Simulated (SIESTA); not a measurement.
## Ge: 7 runs along one coordinate

System: Ge (Fmmm, 4 atoms in the cell).
Method: Kohn-Sham DFT of a periodic cell, LDA, PseudoDojo 0.4 standard, converted to PSML, no spin polarisation (SIESTA 5.4.2).

The 7 runs differ only in the geometry, by an even scaling of the cell at fixed fractional positions. The structure derives from a Materials Project entry.

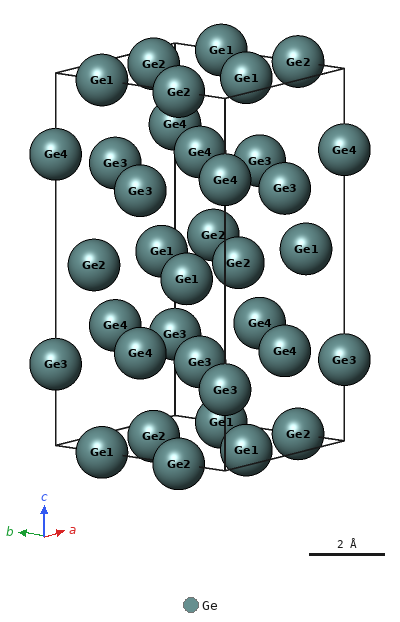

Figure 1. The structure of run 4 (spheres-only view of the cell 4 times as large as that of the calculation, set on its symmetry axes, seen at an oblique angle; atoms are numbered from 1 in the order of the input). An atom can appear more than once, as a periodic image.

**Input of run 4**
```
SystemName                      Ge
SystemLabel                     Ge
NumberOfSpecies                 1
NumberOfAtoms                   4
%block ChemicalSpeciesLabel
  1  32 Ge
%endblock ChemicalSpeciesLabel

LatticeConstant                 1.0 Ang
%block LatticeVectors
     0.0000000000     2.8857400000     5.1156650000
     2.6304970000     0.0000000000     5.1156650000
     2.6304970000     2.8857400000     0.0000000000
%endblock LatticeVectors
AtomicCoordinatesFormat         Fractional
%block AtomicCoordinatesAndAtomicSpecies
     0.7264900000     0.2735100000     0.7264900000  1  Ge
     0.2735100000     0.7264900000     0.2735100000  1  Ge
     0.2181330000     0.2181330000     0.7818670000  1  Ge
     0.7818670000     0.7818670000     0.2181330000  1  Ge
%endblock AtomicCoordinatesAndAtomicSpecies

%block kgrid.MonkhorstPack
    7   0   0  0.0
    0   7   0  0.0
    0   0   7  0.0
%endblock kgrid.MonkhorstPack
XC.Functional                   LDA
XC.Authors                      PW92
PAO.BasisSize                   DZP
PAO.EnergyShift                 0.003 Ry
Mesh.Cutoff                     800 Ry
OccupationFunction              FD
ElectronicTemperature           0.05 eV
MaxSCFIterations                120
SCF.MustConverge                false
SCF.Mixer.Method                Pulay
SCF.Mixer.Weight                0.25
SCF.Mixer.History               8
SCF.DM.Tolerance                5.0e-05
SCF.H.Tolerance                 1.0e-03 eV
WriteForces                     true
Charge.Mulliken                 end
BandLinesScale                  ReciprocalLatticeVectors
%block BandLines
    1    0.000000   0.000000   0.000000  \Gamma
   11    0.500000   0.000000   0.500000  Y
    2    0.500000   0.108371   0.608371  C
   13    0.028682   0.500000   0.528682  D
    2    0.000000   0.500000   0.500000  X
   12    0.000000   0.000000   0.000000  \Gamma
    6    0.500000   0.500000   0.000000  Z
   10    0.971318   0.500000   0.471318  D1
    2    0.909864   0.409864   0.500000  H
    5    0.500000   0.108371   0.608371  C
    1    0.500000   0.891629   0.391629  C1
    9    0.500000   0.500000   0.000000  Z
    1    0.000000   0.500000   0.500000  X
    2    0.090136   0.590136   0.500000  H1
    1    0.909864   0.409864   0.500000  H
    5    0.500000   0.000000   0.500000  Y
    1    0.500000   0.500000   0.500000  L
    8    0.000000   0.000000   0.000000  \Gamma
%endblock BandLines
%block PAO.Basis
  Ge 4
  n=4 0 2
    5.960 0.000
  n=4 1 2
    8.098 0.000
  n=3 2 2
    3.189 0.000
  n=4 2 1
    8.098
%endblock PAO.Basis
```

Command:
```bash
siesta Ge.fdf > Ge.out 2>&1
```

Lattice vectors (Å) and fractional positions of run 4:
```
   0.000000    2.885740    5.115665
   2.630497    0.000000    5.115665
   2.630497    2.885740    0.000000
Ge  0.726490  0.273510  0.726490
Ge  0.273510  0.726490  0.273510
Ge  0.218133  0.218133  0.781867
Ge  0.781867  0.781867  0.218133
```

Run 6 has the same physical settings and fractional positions; its lattice vectors (Å) are:
```
   0.000000    2.923715    5.182984
   2.665113    0.000000    5.182984
   2.665113    2.923715    0.000000
```

**Results, with one run withheld**

```csv
run,volume per atom (Å³),"free energy per atom, from the lowest run given (meV)",pressure (GPa)
1,18.251,0.00,0.40
2,18.640,0.84,−1.05
3,19.028,4.99,−2.35
4,19.416,12.14,−3.52
5,19.805,22.00,−4.58
6,20.193,?,?
7,20.581,48.89,−6.45
```

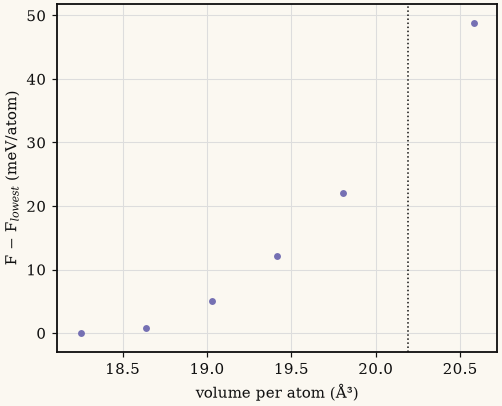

Figure 2. Free energy per atom of the runs given; the dotted line marks run 6.

Fit the runs given and predict run 6.

A cubic polynomial in V^(−2/3) (the Birch–Murnaghan form), fitted to the 6 runs given, misses them by at most 0.01 meV per atom. With x = V^(−2/3) − 0.13917 Å⁻², it reads F = 8.939 − 3977.7 x + 4.393e+05 x² − 5.7191e+05 x³ (meV per atom). At run 6 it gives 34.33 meV per atom, and the run itself gives 34.31. The slope of the fit gives a pressure −dF/dV of −5.56 GPa there, and the run prints −5.55 GPa. The fit has its minimum at 18.350 Å³ per atom, where V d²F/dV² gives 69.2 GPa. Cell shape and fractional positions are held, so this is the stiffness under even scaling; the relaxed bulk modulus wasn't computed.

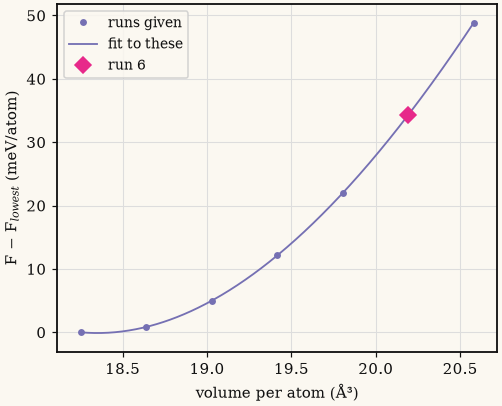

Figure 3. The fit and the withheld run.

**Some lines of the output (run 6)**
```
[...]
outcell: Cell volume (Ang**3)        :     80.7719
stepf: Fermi-Dirac step function
siesta: Etot    =     -9710.273737
siesta: FreeEng =     -9710.285478
        iscf     Eharris(eV)        E_KS(eV)     FreeEng(eV)     dDmax    Ef(eV) dHmax(eV)
siesta: E_KS(eV) =            -9710.3721
siesta: E_KS - E_eggbox =     -9710.3721
siesta: Etot    =     -9710.372124
siesta: FreeEng =     -9710.383390
siesta:         Fermi =      -5.092975
siesta: Cell volume =         80.771927 Ang**3
    Orbital volume contribution        =           4.768802 eV
```

Notes: Points of doubt noted for this run: mulliken charges of long orbitals. With a small basis of atomic orbitals these values can differ much from converged plane-wave results.

Wall-clock times with 4 atoms in the input: LDA single point (6 runs), 3.5 to 4.5 min each; LDA band structure, 4.3 min. They ran on one thread of Arm Neoverse V1. Launch command of the longest: `siesta < Ge.fdf > Ge.out 2>&1`. The times give a sense of scale, and aren't a controlled comparison. The hosts were shared with other jobs, which can slow a run.
